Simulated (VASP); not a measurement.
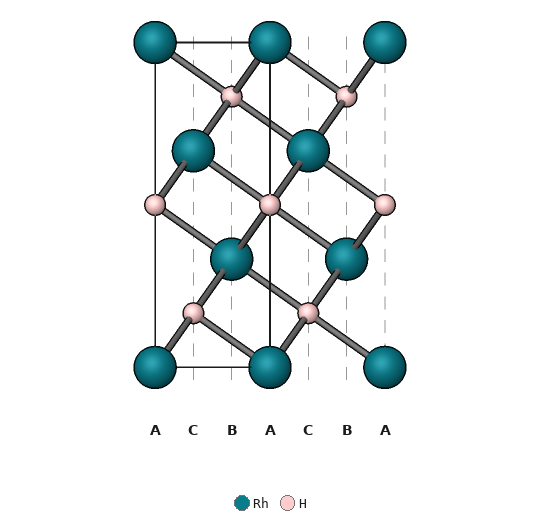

The picture looks along a close-packed row of the hexagonal mesh; [111] points upwards. The dashed lines mark the three columns A (0, 0), B (1/3, 2/3) and C (2/3, 1/3). The box is the hexagonal cell of the face-centred cubic lattice. The sequence starts with the first layer at or above the cell's origin.

The compound is HRh, taken as the geometry relaxed with VASP, VASP Kohn-Sham DFT of a periodic cell, RPBE with D3, spin-orbit coupling, VASP PAW PBE potentials, hard.

Q: Read off the stacking sequence over one period.

A: Rh(A) – H(C) – Rh(B) – H(A) – Rh(C) – H(B) (six layers in 6.94 Å).

Q: How are the H layers alone stacked?

A: H layers alone: CAB, the cubic close-packed type.

Q: Which positions between or in the H layers do the other atoms fill?

A: Rh: three octahedral sites (per hexagonal cell).

Time and hardware: the RPBE+D3 cell relaxation with spin-orbit coupling behind this (2 atoms in its input) took 9.8 min (wall time) on one MPI rank of Intel Xeon 6975P-C (Granite Rapids). The host was shared, so the time is rough.
